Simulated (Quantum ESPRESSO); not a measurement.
## PbF₂: 7 runs along one coordinate

System: PbF₂ (Fm-3m, 3 atoms in the cell).
Method: Kohn-Sham DFT of a periodic cell, Q2D, PseudoDojo 0.4.1 SR PBE standard, no spin polarisation (Quantum ESPRESSO 7.5).

The 7 runs differ only in the geometry, by an even scaling of the cell at fixed fractional positions. The structure derives from an entry of the Crystallography Open Database.

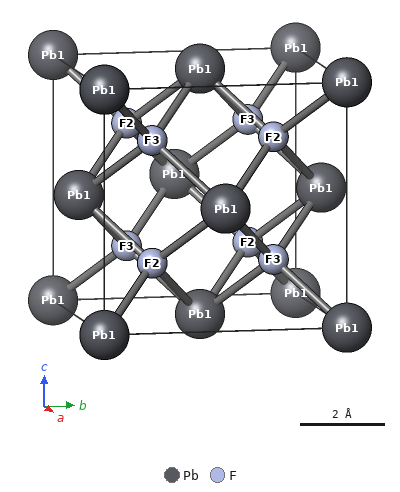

Figure 1. The structure of run 4 (ball-and-stick view of the cell 4 times as large as that of the calculation, set on its symmetry axes, seen slightly off an axis; atoms are numbered from 1 in the order of the input).

**Input of run 4**
```
&CONTROL
  calculation = 'scf'
  prefix = 'pwscf'
  outdir = './tmp'
  pseudo_dir = './pseudo'
  tprnfor = .true.
  tstress = .true.
  disk_io = 'nowf'
/
&SYSTEM
  ibrav = 0
  nat = 3
  ntyp = 2
  ecutwfc = 84
  nbnd = 21
  input_dft = 'q2d'
  occupations = 'smearing'
  smearing = 'fd'
  degauss = 0.00367493
/
&ELECTRONS
  conv_thr = 6d-10
  electron_maxstep = 120
  mixing_beta = 0.5
/
ATOMIC_SPECIES
Pb   207.2000 Pb.upf
F     18.9984 F.upf
CELL_PARAMETERS angstrom
   0.0000000000    2.9636600000    2.9636600000
   2.9636600000    0.0000000000    2.9636600000
   2.9636600000    2.9636600000    0.0000000000
ATOMIC_POSITIONS crystal
Pb     0.0000000000    0.0000000000    0.0000000000
F      0.7500000000    0.7500000000    0.7500000000
F      0.2500000000    0.2500000000    0.2500000000
K_POINTS automatic
8 8 8 0 0 0
```

Command:
```bash
OMP_NUM_THREADS=1 pw.x -in pw.in > pw.out
```

Lattice vectors (Å) and fractional positions of run 4:
```
   0.000000    2.963660    2.963660
   2.963660    0.000000    2.963660
   2.963660    2.963660    0.000000
Pb  0.000000  0.000000  0.000000
F   0.750000  0.750000  0.750000
F   0.250000  0.250000  0.250000
```

Run 6 differs from it as follows:
```diff
-   0.0000000000    2.9636600000    2.9636600000
-   2.9636600000    0.0000000000    2.9636600000
-   2.9636600000    2.9636600000    0.0000000000
+   0.0000000000    3.0026599987    3.0026599987
+   3.0026599987    0.0000000000    3.0026599987
+   3.0026599987    3.0026599987    0.0000000000
```

**Results, with one run withheld**

| run | volume per atom (Å³) | free energy per atom, from the lowest run given (meV) | pressure (GPa) | gap on the mesh (eV) |
| --- | --- | --- | --- | --- |
| 1 | 16.313 | 0.00 | 0.03 | 4.02 |
| 2 | 16.660 | 1.98 | −1.86 | 4.03 |
| 3 | 17.007 | 7.83 | −3.53 | 4.03 |
| 4 | 17.354 | 17.10 | −5.02 | 4.04 |
| 5 | 17.701 | 29.40 | −6.34 | 4.04 |
| 6 | 18.048 | ? | ? | ? |
| 7 | 18.395 | 61.80 | −8.55 | 4.02 |

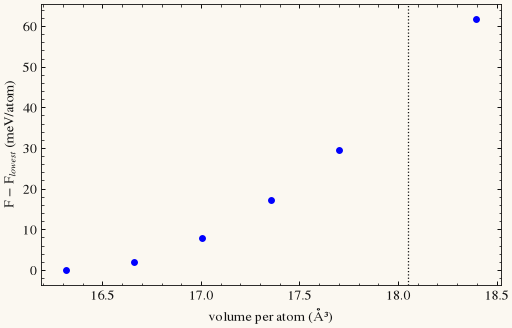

Figure 2. Free energy per atom of the runs given; the dotted line marks run 6.

Estimate the energy of run 6 from the others.

A cubic polynomial in V^(−2/3) (the Birch–Murnaghan form), fitted to the 6 runs given, misses them by under 0.01 meV per atom. With x = V^(−2/3) − 0.14998 Å⁻², it reads F = 13.045 − 4773 x + 4.3156e+05 x² + 9.0312e+05 x³ (meV per atom). At run 6 it gives 44.41 meV per atom, and the run itself gives 44.41. The slope of the fit gives a pressure −dF/dV of −7.50 GPa there, and the run prints −7.51 GPa. The fit has its minimum at 16.321 Å³ per atom, where V d²F/dV² gives 94.1 GPa: the bulk modulus at this level, since symmetry fixes the shape and the positions.

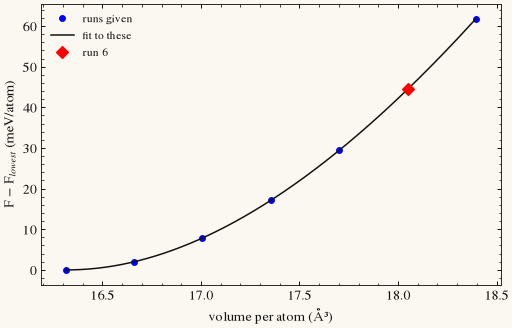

Figure 3. The fit and the withheld run.

**Some lines of the output (run 6)**
```
[...]
     number of k points=    29  Fermi-Dirac smearing, width (Ry)=  0.0037
     total energy              =    -238.34034143 Ry
     total energy              =    -238.43582345 Ry
     total energy              =    -238.45497960 Ry
     total energy              =    -238.45573888 Ry
     total energy              =    -238.45597556 Ry
     total energy              =    -238.45597742 Ry
     total energy              =    -238.45597753 Ry
     total energy              =    -238.45597761 Ry
     the Fermi energy is     7.1995 ev
!    total energy              =    -238.45597761 Ry
     The total energy is F=E-TS. E is the sum of the following terms:
     Computing stress (Cartesian axis) and pressure
          total   stress  (Ry/bohr**3)                   (kbar)     P=      -75.13
```

Notes: Also noted for this run: potentials made for another functional. Points of doubt noted for this run: potentials made for another functional. Spin–orbit coupling is left out, which matters for Pb.

Time and hardware: 7 timed runs behind this (Q2D single point; inputs of 3 atoms) took 72 to 88 s of wall time each (median 75 s), on one thread of Arm Neoverse N1. The hosts were shared with other jobs.
